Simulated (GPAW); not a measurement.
# V (Im-3m) in GPAW: a series of runs

The runs below take V through band structure, with PBEsol, PBEsol+U.

All numbers are computed with GPAW 26.7.0; they aren't measurements. Logs are shortened: lines on timing, memory, paths and dates and some standing lists are left out, and cuts for length are marked. The log counts tension as positive stress, the text compression.

## Step 1: The crystal as given

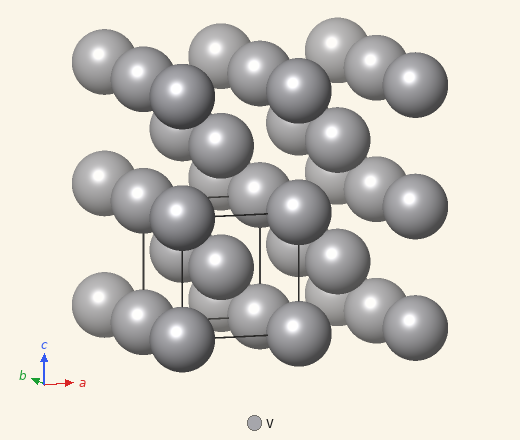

The structure, seen slightly off an axis (vanadium grey).

## Step 2: Band structure, PBEsol, collinear spin, ferromagnetic start

Contents of run.py:

```python
from ase import Atoms
from ase.dft.bandgap import bandgap
from ase.io import write
from ase.units import GPa
from gpaw import GPAW, PW, setup_paths

setup_paths.insert(0, '.')

atoms = Atoms(['V'],
              cell=[[-1.51435, 1.51435, 1.51435],
                    [1.51435, -1.51435, 1.51435],
                    [1.51435, 1.51435, -1.51435]],
              scaled_positions=[[0.0, 0.0, 0.0]],
              pbc=True)
atoms.set_initial_magnetic_moments([2.0])

calc = GPAW(mode=PW(600),
            xc='PBEsol',
            kpts={'size': (12, 12, 12), 'gamma': True},
            occupations={'name': 'fermi-dirac', 'width': 0.05},
            nbands=15,
            convergence={'density': 1e-05, 'energy': 1e-05},
            maxiter=150,
            txt='gpaw.txt')
atoms.calc = calc
energy = atoms.get_potential_energy()
forces = atoms.get_forces()
stress = atoms.get_stress()
calc.write('gs.gpw')
write('result.traj', atoms)
print(f'Energy: {energy:.6f} eV')
print('Forces (eV/A):')
print(forces.round(4))
print('Stress (GPa):', (stress / GPa).round(3))
print('Moments:', calc.get_magnetic_moments().round(3))
print('Fermi level:', round(calc.get_fermi_level(), 4), 'eV')
print(f'Gap: {bandgap(calc)[0]:.4f} eV, direct: {bandgap(calc, direct=True)[0]:.4f} eV')

path = atoms.cell.bandpath('GHNGPH,PN', npoints=80, eps=1e-4)
bs_calc = calc.fixed_density(kpts=path, symmetry='off', nbands=23,
                             convergence={'bands': 'CBM+6.0', 'eigenstates': 1e-6}, txt='bands.txt')
bs = bs_calc.band_structure()
bs.write('bs.json')
print(f'Gap on the path: {bandgap(bs_calc)[0]:.4f} eV')
```

Potentials or basis: PAW data sets generated in the run's folder for this functional, pw.

The run is started by

```
$ gpaw-setup -f PBEsol V
$ OMP_NUM_THREADS=1 python run.py
```

gpaw.txt:

```text
__  _  _
 | _ |_)|_||  |
 |__||  | ||/\| - 26.7.0

Input parameters:
  mode=PW(ecut=600.0),
  convergence={'density': 1e-05, 'energy': 1e-05},
  kpts=MonkhorstPack(size=(12, 12, 12), gamma=True),
  maxiter=150,
  nbands=15,
  occupations=Occupations(name='fermi-dirac', width=0.05),
  xc=XC(name='PBEsol')

Diagonalizing LCAO Hamiltonian
Converting LCAO to pw mode

       V

Atoms  # Å, Bohr magnetons
|   | symbol |        x |        y |        z |    initial magnetic moments |
|---|--------|----------|----------|----------|-----------------------------|
| 0 |      V | 0.000000 | 0.000000 | 0.000000 | ( 0.0000,  0.0000,  2.0000) |

Unit cell  # Å
| periodic |         x |         y |         z |  lengths |     angles |
|----------|-----------|-----------|-----------|----------|------------|
|      yes | -1.514350 |  1.514350 |  1.514350 | 2.622931 | 109.471221 |
|      yes |  1.514350 | -1.514350 |  1.514350 | 2.622931 | 109.471221 |
|      yes |  1.514350 |  1.514350 | -1.514350 | 2.622931 | 109.471221 |

Number of symmetries: 48
Symmetry operations  # r_c * U_cc + t_c -> r_c
|    | kind |            matrix            |
|----|------|------------------------------|
|  0 |  σ   |  1, 1, 1,  0, 0,-1,  0,-1, 0 |
|  1 |  C4  |  1, 1, 1,  0, 0,-1, -1, 0, 0 |
|  2 |  C2  |  1, 1, 1,  0,-1, 0,  0, 0,-1 |
|  3 |  S6  |  1, 1, 1,  0,-1, 0, -1, 0, 0 |
|  4 |  S6  |  1, 1, 1, -1, 0, 0,  0, 0,-1 |
|  5 |  C4  |  1, 1, 1, -1, 0, 0,  0,-1, 0 |
|  6 |  E   |  1, 0, 0,  0, 1, 0,  0, 0, 1 |
|  7 |  σ   |  1, 0, 0,  0, 1, 0, -1,-1,-1 |
|  8 |  σ   |  1, 0, 0,  0, 0, 1,  0, 1, 0 |
|  9 |  C3  |  1, 0, 0,  0, 0, 1, -1,-1,-1 |
| 10 |  C3  |  1, 0, 0, -1,-1,-1,  0, 1, 0 |
| 11 |  σ   |  1, 0, 0, -1,-1,-1,  0, 0, 1 |
| 12 |  σ   |  0, 1, 0,  1, 0, 0,  0, 0, 1 |
| 13 |  C2  |  0, 1, 0,  1, 0, 0, -1,-1,-1 |
| 14 |  C3  |  0, 1, 0,  0, 0, 1,  1, 0, 0 |
| 15 |  S4  |  0, 1, 0,  0, 0, 1, -1,-1,-1 |
| 16 |  S4  |  0, 1, 0, -1,-1,-1,  1, 0, 0 |
| 17 |  C3  |  0, 1, 0, -1,-1,-1,  0, 0, 1 |
| 18 |  C3  |  0, 0, 1,  1, 0, 0,  0, 1, 0 |
| 19 |  S4  |  0, 0, 1,  1, 0, 0, -1,-1,-1 |
| 20 |  σ   |  0, 0, 1,  0, 1, 0,  1, 0, 0 |
| 21 |  C3  |  0, 0, 1,  0, 1, 0, -1,-1,-1 |
| 22 |  C2  |  0, 0, 1, -1,-1,-1,  1, 0, 0 |
| 23 |  S4  |  0, 0, 1, -1,-1,-1,  0, 1, 0 |
| 24 |  C4  |  0, 0,-1,  1, 1, 1,  0,-1, 0 |
| 25 |  σ   |  0, 0,-1,  1, 1, 1, -1, 0, 0 |
| 26 |  S6  |  0, 0,-1,  0,-1, 0,  1, 1, 1 |
| 27 |  C2  |  0, 0,-1,  0,-1, 0, -1, 0, 0 |
| 28 |  C4  |  0, 0,-1, -1, 0, 0,  1, 1, 1 |
| 29 |  S6  |  0, 0,-1, -1, 0, 0,  0,-1, 0 |
| 30 |  S6  |  0,-1, 0,  1, 1, 1,  0, 0,-1 |
| 31 |  C4  |  0,-1, 0,  1, 1, 1, -1, 0, 0 |
| 32 |  C4  |  0,-1, 0,  0, 0,-1,  1, 1, 1 |
| 33 |  S6  |  0,-1, 0,  0, 0,-1, -1, 0, 0 |
| 34 |  σ   |  0,-1, 0, -1, 0, 0,  1, 1, 1 |
| 35 |  C2  |  0,-1, 0, -1, 0, 0,  0, 0,-1 |
| 36 |  C2  | -1, 0, 0,  1, 1, 1,  0, 0,-1 |
| 37 |  S6  | -1, 0, 0,  1, 1, 1,  0,-1, 0 |
| 38 |  S6  | -1, 0, 0,  0, 0,-1,  1, 1, 1 |
| 39 |  C2  | -1, 0, 0,  0, 0,-1,  0,-1, 0 |
| 40 |  C2  | -1, 0, 0,  0,-1, 0,  1, 1, 1 |
| 41 |  i   | -1, 0, 0,  0,-1, 0,  0, 0,-1 |
| 42 |  S4  | -1,-1,-1,  1, 0, 0,  0, 1, 0 |
| 43 |  C3  | -1,-1,-1,  1, 0, 0,  0, 0, 1 |
| 44 |  C3  | -1,-1,-1,  0, 1, 0,  1, 0, 0 |
| 45 |  σ   | -1,-1,-1,  0, 1, 0,  0, 0, 1 |
| 46 |  S4  | -1,-1,-1,  0, 0, 1,  1, 0, 0 |
| 47 |  C2  | -1,-1,-1,  0, 0, 1,  0, 1, 0 |

BZ-sampling:
  Number of BZ points: 1728
  Number of IBZ points: 72

  Monkhorst-Pack size: [12, 12, 12]
  Monkhorst-Pack shift: [0.041666666666666664, 0.041666666666666664, 0.041666666666666664]

K-points  # in reciprocal-cell coordinates
|     |                                coordinates |     weight |
|-----|--------------------------------------------|------------|
|   0 | ( -0.00000000,  -0.00000000,  -0.00000000) | 0.00057870 |
|   1 | (  0.08333333,  -0.00000000,  -0.00000000) | 0.00694444 |
|   2 | (  0.08333333,   0.08333333,  -0.08333333) | 0.00347222 |
|   3 | (  0.16666667,  -0.00000000,  -0.08333333) | 0.01388889 |
|   4 | (  0.16666667,  -0.00000000,  -0.00000000) | 0.00694444 |
|   5 | (  0.16666667,   0.08333333,  -0.08333333) | 0.01388889 |
|   6 | (  0.16666667,   0.16666667,  -0.16666667) | 0.00347222 |
|   7 | (  0.25000000,  -0.08333333,  -0.08333333) | 0.00462963 |
|   8 | (  0.25000000,  -0.00000000,  -0.08333333) | 0.02777778 |
|   9 | (  0.25000000,  -0.00000000,  -0.00000000) | 0.00694444 |
| ... |                                            |            |
|  71 | (  0.50000000,   0.50000000,   0.50000000) | 0.00057870 |

Plane wave coefficients: 476
Cutoff: 600.0 eV

Spin-components: 2 (collinear spins)
Bands:           15
Projectors:      6
Spin-degeneracy: 1
Datatype:        complex128

Parallelization:
  kpt:    1
  domain: 1
  band:   1

Density:
  Valence electrons: 13.0
  Components: 2
  Grid points: [15 15 15]
  Charge: 0.0  # |e|

Potential:
  Grid points: [15 15 15]

species:
  V:
    name:    Vanadium
    Z:       23.0
    valence: 13
    core:    10
    charge:  0.0  # [|e|]
    compensation charges:
      type: gauss
      rc: 0.37  # [Å]
      lmax: 2
    cutoffs:
      filter: 2.14  # [Å]
      core: 0.96  # [Å]
    projectors
    | kind |    occ | energy [eV] | rcut [Å] |
    |------|--------|-------------|----------|
    |   3s |  2.000 |     -70.022 |    1.254 |
    |   4s |  2.000 |      -4.715 |    1.254 |
    |   3p |  6.000 |     -43.949 |    1.281 |
    |   4p |  0.000 |      -1.426 |    1.281 |
    |   3d |  3.000 |      -5.183 |    1.169 |
    |    d |        |      22.028 |    1.169 |

    Using partial waves for V as LCAO basis

Reference energy: -25792.738541  # eV

eigensolver:
  PPCG
  Converge bands: occupied
  niter=2

density mixing:
  MSR1-Mixer
  Pratt-step length: 0.05
  Maximum mixing coefficient: 0.75
  Old densities: 10
  SVD Regularization: 0.005
  Good broyden scale: 1.0
  Trust region scale: 1.0
  Backstep threshold: 4.0
  History deletion threshold: 6.0
  Fourier metric: weight=20.0, sigma=0.015

occupation numbers:
  Fermi-Dirac:
    width: 0.0500  # eV

poisson solver:
  ecut: 4800.0  # eV

xc functional:
  name: PBEsol with 2 nearest neighbor stencil

convergence criteria:
- Maximum integral of absolute [dens]ity change: 1e-05 electrons / valence electron
- Maximum [total energy] change in last 3 cyles: 1e-05 eV / valence electron
- Maximum integral of absolute [eigenst]ate change: 4e-08 eV^2 / valence electron
maximum number of iterations: 150

SCF iterations
|iter     | |      energy | eigst |  dens |  magmom |
|---------|-|-------------|-------|-------|---------|
|iter:   1| |   -9.059379 | +0.29 |       |  +2.0067|
|iter:   2| |   -8.992172 | -2.54 | -0.82 |  +1.9473|
|iter:   3| |   -9.012589 | -1.96 | -0.85 |  +1.1858|
|iter:   4| |   -9.073851 | -3.61 | -1.34 |  +0.8440|
|iter:   5| |   -9.094129 | -3.81 | -1.61 |  +0.5069|
|iter:   6| |   -9.099155 | -4.58 | -2.05 |  +0.3564|
|iter:   7| |   -9.104648 | -3.58 | -2.21 |  +0.0581|
|iter:   8| |   -9.104779 | -5.23 | -2.81 |  +0.0546|
|iter:   9| |   -9.104857 | -4.98 | -3.13 |  +0.0203|
|iter:  10| |   -9.104865c| -6.35 | -3.49 |  +0.0081|
|iter:  11| |   -9.104866c| -6.86 | -3.92 |  +0.0017|
|iter:  12| |   -9.104866c| -7.60c| -4.58 |  +0.0001|
|iter:  13| |   -9.104866c| -8.19c| -5.42c|  -0.0000|

Converged in 13 steps
Energy contributions relative to reference atoms: (reference = -25792.738541)

Energy contributions:
  Kinetic:          -5.456396
  Coulomb:           4.174346
  Zero:              0.141570
  External:          0.000000
  Xc:               -7.955504
  Entropy:          -0.017765
  Spinorbit:         0.000000
  ----------------------------
  Free energy:      -9.113749
  Extrapolated:     -9.104866

dipole moment: (-3.678349, -3.678349, -3.678349)  # |e|*Ang

Total magnetic moment: (0.000000, 0.000000, -0.000035)

Local magnetic moments
|        x |        y |         z |
|----------|----------|-----------|
| 0.000000 | 0.000000 | -0.000027 |  # V    0

Fermi level: 8.977
Eigenvalues  # (at kpt = [-0.000, -0.000, -0.000])
| band index |      eig [eV] | occ [0-1] |      eig [eV] | occ [0-1] |
|------------|---------------|-----------|---------------|-----------|
|          0 |       -54.540 |     1.000 |       -54.540 |     1.000 |
|          1 |       -28.009 |     1.000 |       -28.009 |     1.000 |
|          2 |       -28.009 |     1.000 |       -28.009 |     1.000 |
|          3 |       -28.009 |     1.000 |       -28.009 |     1.000 |
|          4 |         2.477 |     1.000 |         2.477 |     1.000 |
|          5 |         9.394 |     0.000 |         9.394 |     0.000 |
|          6 |         9.394 |     0.000 |         9.394 |     0.000 |
|          7 |         9.394 |     0.000 |         9.394 |     0.000 |
|          8 |        11.301 |     0.000 |        11.301 |     0.000 |
|          9 |        11.301 |     0.000 |        11.301 |     0.000 |
|         10 |        29.491 |     0.000 |        29.491 |     0.000 |
|         11 |        29.491 |     0.000 |        29.491 |     0.000 |
|         12 |        29.491 |     0.000 |        29.491 |     0.000 |
|        ... |               |           |               |           |
|         14 |        35.809 |     0.000 |        35.809 |     0.000 |

No gap
No difference between direct/indirect transitions

Forces  # eV/Ang
|        x |       y |       z |
|----------|---------|---------|
| -0.00000 | 0.00000 | 0.00000 |  # V    0

Stress tensor  # eV/Ang^3
|         x |         y |         z |
|-----------|-----------|-----------|
|  0.066936 |  0.000000 | -0.000000 |
|  0.000000 |  0.066936 | -0.000000 |
| -0.000000 | -0.000000 |  0.066936 |

# Writing to gs.gpw (mode='')
```

It took 20 s on 1 thread of Intel Xeon 6975P-C (Granite Rapids), shared host; peak memory 0.19 GiB.

What came out:

* Free energy: -9.1137 eV
* Pressure: -10.7 GPa
* Band gap along the path: none (metal or under the smearing width)
* Net moment: 0.00 μB per cell

Levels at the corners of the path, in eV from the Fermi level:
Spin up:
```
point  band 2  band 3  band 4  band 5  band 6  band 7  band 8  band 9  band 10
    Γ  -36.99  -36.99  -36.99   -6.50    0.42    0.42    0.42    2.32     2.32
    H  -37.55  -37.55  -37.55   -2.83   -2.83    3.62    3.62    3.62     9.91
    N  -37.80  -37.24  -36.99   -3.04   -1.05    1.53    2.33    2.67     4.00
    Γ  -36.99  -36.99  -36.99   -6.50    0.42    0.42    0.42    2.32     2.32
    P  -37.39  -37.39  -37.39   -1.07   -1.07   -1.07    2.73    2.73    10.16
    H  -37.55  -37.55  -37.55   -2.83   -2.83    3.62    3.62    3.62     9.91
    P  -37.39  -37.39  -37.39   -1.07   -1.07   -1.07    2.73    2.73    10.16
    N  -37.80  -37.24  -36.99   -3.04   -1.05    1.53    2.33    2.67     4.00
```
Spin down:
| point | band 4 | band 5 | band 6 | band 7 | band 8 | band 9 |
| --- | --- | --- | --- | --- | --- | --- |
| Γ | -36.99 | -6.50 | 0.42 | 0.42 | 0.42 | 2.32 |
| H | -37.55 | -2.83 | -2.83 | 3.62 | 3.62 | 3.62 |
| N | -36.99 | -3.04 | -1.05 | 1.53 | 2.33 | 2.67 |
| Γ | -36.99 | -6.50 | 0.42 | 0.42 | 0.42 | 2.32 |
| P | -37.39 | -1.07 | -1.07 | -1.07 | 2.73 | 2.73 |
| H | -37.55 | -2.83 | -2.83 | 3.62 | 3.62 | 3.62 |
| P | -37.39 | -1.07 | -1.07 | -1.07 | 2.73 | 2.73 |
| N | -36.99 | -3.04 | -1.05 | 1.53 | 2.33 | 2.67 |

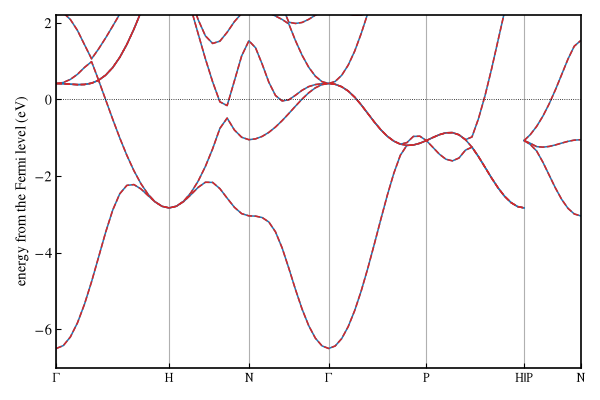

Bands along the path; spin up solid blue, spin down dashed red. Deeper bands lie below the picture.

## Step 3: Band structure, PBEsol+U, collinear spin, ferromagnetic start

Edit run.py of step 2 so:

```diff
@@ -20,2 +20,3 @@
             occupations={'name': 'fermi-dirac', 'width': 0.05},
+            setups={'V': ':d,1.0'},
             nbands=15,
```

Potentials or basis: PAW data sets generated in the run's folder for this functional, pw.

The run is started by

```
$ gpaw-setup -f PBEsol V
$ OMP_NUM_THREADS=1 python run.py
```

It took 22 s on 1 thread of Intel Xeon 6975P-C (Granite Rapids), shared host; peak memory 0.2 GiB.

Results (log left out):

| Quantity | Value |
| --- | --- |
| Free energy | -8.0147 eV |
| Pressure | -8.2 GPa |
| Band gap along the path | none (metal or under the smearing width) |
| Net moment | 0.41 μB per cell |
| Site moments | V +0.33 μB |

Levels at the corners of the path, in eV from the Fermi level:
Spin up:
```tsv
point	band 4	band 5	band 6	band 7	band 8	band 9
Γ	-37.33	-6.73	0.14	0.14	0.14	2.29
H	-37.89	-2.89	-2.89	3.33	3.33	3.33
N	-37.34	-3.23	-1.32	1.31	2.21	2.63
Γ	-37.33	-6.73	0.14	0.14	0.14	2.29
P	-37.73	-1.33	-1.33	-1.33	2.70	2.70
H	-37.89	-2.89	-2.89	3.33	3.33	3.33
P	-37.73	-1.33	-1.33	-1.33	2.70	2.70
N	-37.34	-3.23	-1.32	1.31	2.21	2.63
```
Spin down:
```
point  band 3  band 4  band 5  band 6  band 7  band 8  band 9  band 10
    Γ  -37.03  -37.03   -6.49    0.64    0.64    0.64    2.50     2.50
    H  -37.58  -37.58   -2.70   -2.70    3.84    3.84    3.84     9.94
    N  -37.28  -37.03   -2.91   -0.85    1.53    2.52    2.85     4.22
    Γ  -37.03  -37.03   -6.49    0.64    0.64    0.64    2.50     2.50
    P  -37.43  -37.43   -0.92   -0.92   -0.92    2.91    2.91    10.24
    H  -37.58  -37.58   -2.70   -2.70    3.84    3.84    3.84     9.94
    P  -37.43  -37.43   -0.92   -0.92   -0.92    2.91    2.91    10.24
    N  -37.28  -37.03   -2.91   -0.85    1.53    2.52    2.85     4.22
```

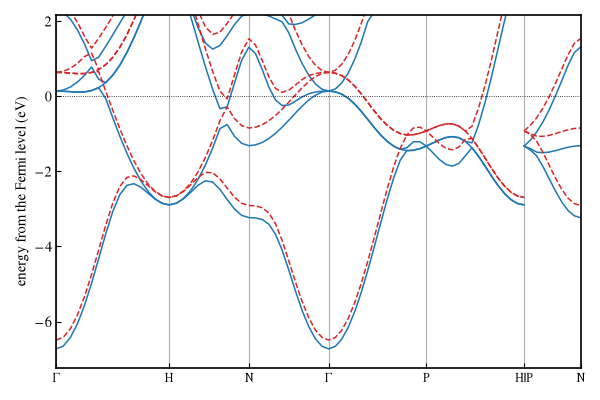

Bands along the path; spin up solid blue, spin down dashed red. Deeper bands lie below the picture.
